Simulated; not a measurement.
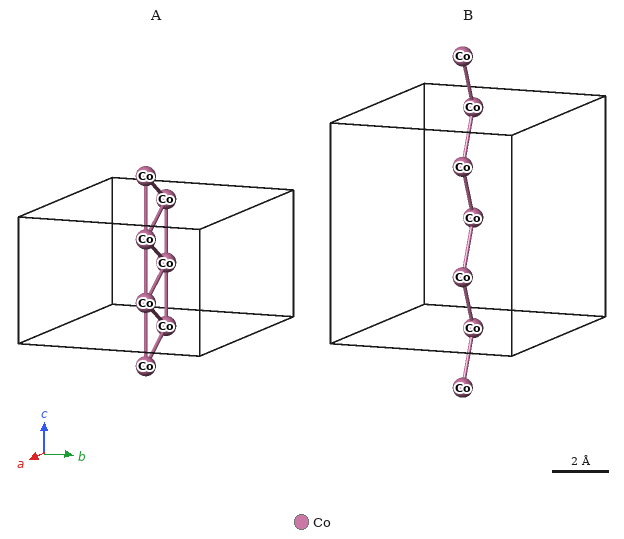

Two geometries of a wire of composition Co, drawn at one scale. One is the start of a relaxation, the other its converged end. Style: ball-and-stick. Shown: the 2 repeat of the cell, with the vacuum cut short, from a free direction.

Computed with an electronic-structure code, DFT PBE, scalar-relativistic, plane waves, PAW. (plane-wave cutoff 420 eV; k-point mesh 1 × 1 × 16; occupations gaussian; smearing width 0.05 eV; collinear spin; cell relaxed at fixed a, b, alpha, beta, gamma; force threshold 0.01 eV/Å; at most 45 steps)

Question: Which one is relaxed?

Answer: Structure A is the relaxed one. Case: zigzag chain of atoms. Over 12 accepted moves (14 points after the start) the energy falls by 1.232 eV per cell of the calculation. The largest force component goes from 0.13 to 0.00037 eV/Å. The line search rejected the trial step at point 10 of the run, counted from 0. At 1 point the geometry stayed and the basis and grid were re-selected for the new cell (energy shift of 5.6 meV per cell of the calculation at most each time). The largest moves relative to the structure's centre, 0.47 Å, are those of Co atoms. Along the periodic axis the drawn cell goes c 8.027 → 4.607 Å (−42.6 %). Some distances before and after: Co–Co 4.014 → 2.304 Å, Co–Co 2.244 → 2.264 Å. New near contacts form: Co–Co (4.01 → 2.30 Å). Bond angles that change, for instance: Co–Co–Co 126.9° → 61.2°.

Limits of the set-up: the k-point mesh may be coarse for a cell with partly filled bands.

A run of the PBE cell relaxation behind this (2 atoms in its input) took 1.9 min on 2 threads of Arm Neoverse V2, with a peak memory of 0.68 GiB. The command was `dft run input.yaml --threads 2 --pin off --max-ram 5120MiB --backend cpu --events-out ev --progress --plain --runs-dir out`. The host was shared, so the time is rough. The program was a development build.
